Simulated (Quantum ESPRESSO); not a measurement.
# Energy of TaN along an even scaling of the cell

System: TaN (Fm-3m, 2 atoms in the cell).
Method: Kohn-Sham DFT of a periodic cell, PBE, spin-orbit coupling, PseudoDojo 0.4 FR PBE standard, no spin polarisation (Quantum ESPRESSO 7.5).

The 7 runs differ only in the geometry, by an even scaling of the cell at fixed fractional positions. The structure derives from a Materials Project entry.

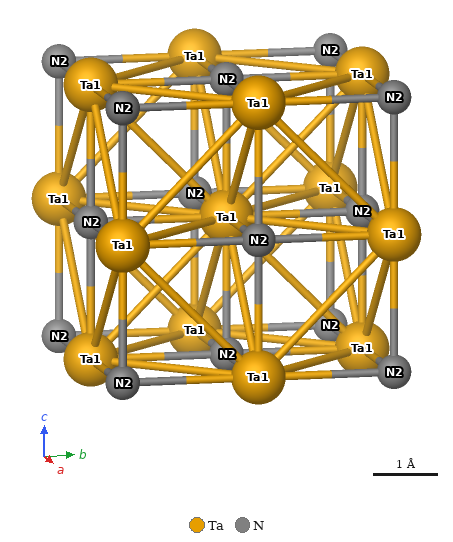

Figure 1. The structure of run 4 (ball-and-stick view of the cell 4 times as large as that of the calculation, set on its symmetry axes, seen slightly off an axis; atoms are numbered from 1 in the order of the input).

### Input of run 4
```
&CONTROL
  calculation = 'scf'
  prefix = 'pwscf'
  outdir = './tmp'
  pseudo_dir = './pseudo'
  tprnfor = .true.
  tstress = .true.
  disk_io = 'nowf'
/
&SYSTEM
  ibrav = 0
  nat = 2
  ntyp = 2
  ecutwfc = 84
  nbnd = 30
  occupations = 'smearing'
  smearing = 'fd'
  degauss = 0.00367493
  noncolin = .true.
  lspinorb = .true.
/
&ELECTRONS
  conv_thr = 4d-10
  electron_maxstep = 120
  mixing_beta = 0.5
/
ATOMIC_SPECIES
Ta   180.9479 Ta.upf
N     14.0070 N.upf
CELL_PARAMETERS angstrom
   0.0000000000    2.2113230000    2.2113230000
   2.2113230000    0.0000000000    2.2113230000
   2.2113230000    2.2113230000    0.0000000000
ATOMIC_POSITIONS crystal
Ta     0.5000000000    0.5000000000    0.5000000000
N      0.0000000000    0.0000000000    0.0000000000
K_POINTS automatic
10 10 10 0 0 0
```

Command:
```bash
OMP_NUM_THREADS=1 pw.x -in pw.in > pw.out
```

Run 5 differs from it as follows:
```diff
-   0.0000000000    2.2113230000    2.2113230000
-   2.2113230000    0.0000000000    2.2113230000
-   2.2113230000    2.2113230000    0.0000000000
+   0.0000000000    2.2259679500    2.2259679500
+   2.2259679500    0.0000000000    2.2259679500
+   2.2259679500    2.2259679500    0.0000000000
```

### Results, with one run withheld

```tsv
run	volume per atom (Å³)	free energy per atom, from the lowest run given (meV)	pressure (GPa)
1	10.164	38.80	21.59
2	10.381	15.44	13.15
3	10.597	2.88	5.57
4	10.813	0.00	−1.21
5	11.030	?	?
6	11.246	19.39	−12.75
7	11.462	39.94	−17.64
```

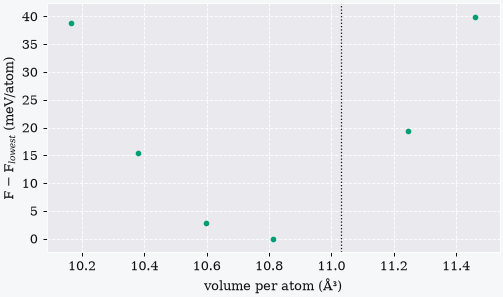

Figure 2. Free energy per atom of the runs given; the dotted line marks run 5.

Fit the runs given and predict run 5.

A cubic polynomial in V^(−2/3) (the Birch–Murnaghan form), fitted to the 6 runs given, misses them by at most 0.02 meV per atom. With x = V^(−2/3) − 0.20516 Å⁻², it reads F = −0.12817 + 186.68 x + 5.8731e+05 x² + 4.7294e+05 x³ (meV per atom). At run 5 it gives 5.81 meV per atom, and the run itself gives 5.80. The slope of the fit gives a pressure −dF/dV of −7.29 GPa there, and the run prints −7.30 GPa. The fit has its minimum at 10.774 Å³ per atom, where V d²F/dV² gives 326 GPa: the bulk modulus at this level, since symmetry fixes the shape and the positions.

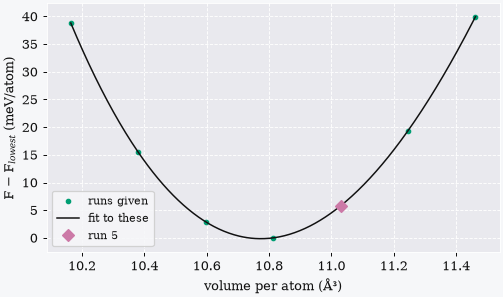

Figure 3. The fit and the withheld run.

### Some lines of the output (run 5)
```
[...]
     total energy              =    -151.15289766 Ry
     total energy              =    -151.29041494 Ry
     total energy              =    -151.33744296 Ry
     total energy              =    -151.33780753 Ry
     total energy              =    -151.33794781 Ry
     total energy              =    -151.33794798 Ry
     total energy              =    -151.33794444 Ry
     total energy              =    -151.33794571 Ry
     total energy              =    -151.33794574 Ry
     the Fermi energy is    20.7420 ev
!    total energy              =    -151.33794574 Ry
     The total energy is F=E-TS. E is the sum of the following terms:
     Computing stress (Cartesian axis) and pressure
          total   stress  (Ry/bohr**3)                   (kbar)     P=      -72.99
```

Time and hardware: 7 timed runs behind this (PBE single point with spin-orbit coupling; inputs of 2 atoms) needed 69 to 79 s of wall time each (median 74 s), on one thread of Intel Xeon Platinum 8581C (Emerald Rapids). The hosts were shared with other jobs, which can slow a run.
